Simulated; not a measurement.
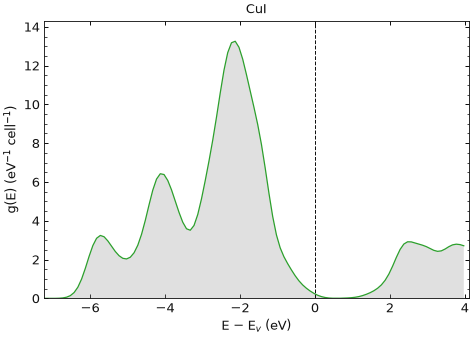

Density of states of CuI, space group Cmcm, 4 atoms in the primitive cell, relaxed with r2SCAN+rVV10 (a = 5.02 Å, b = 5.02 Å, c = 4.32 Å, α = 90.00°, β = 90.00°, γ = 91.44°). Computed with an electronic-structure code: PBE, built-in PAW set, no spin polarisation, no spin-orbit coupling, 6×6×6 k mesh, 420 eV cutoff. Energies are counted from the top of the valence band. The DOS curve is built from the levels of the k mesh with Gaussians 0.55 eV wide, which also blur the band edges; ripples of that width can come from the mesh.

There is a gap; over the k points computed it is 0.95 eV (direct to within 0.02 eV). Within the window shown, the tallest peak of the filled states lies 2.1 eV under the valence-band top, at about 13 states per eV and cell.

Spin-orbit coupling is left out, which matters for I. LDA, GGA and most meta-GGA functionals understate gaps. The usual form of CuI is zincblende.

The PBE band structure behind this (4 atoms in its input) took 11 s (wall time) on 2 threads of Arm Neoverse V2. The host was shared, so the time is rough. The program was a development build.
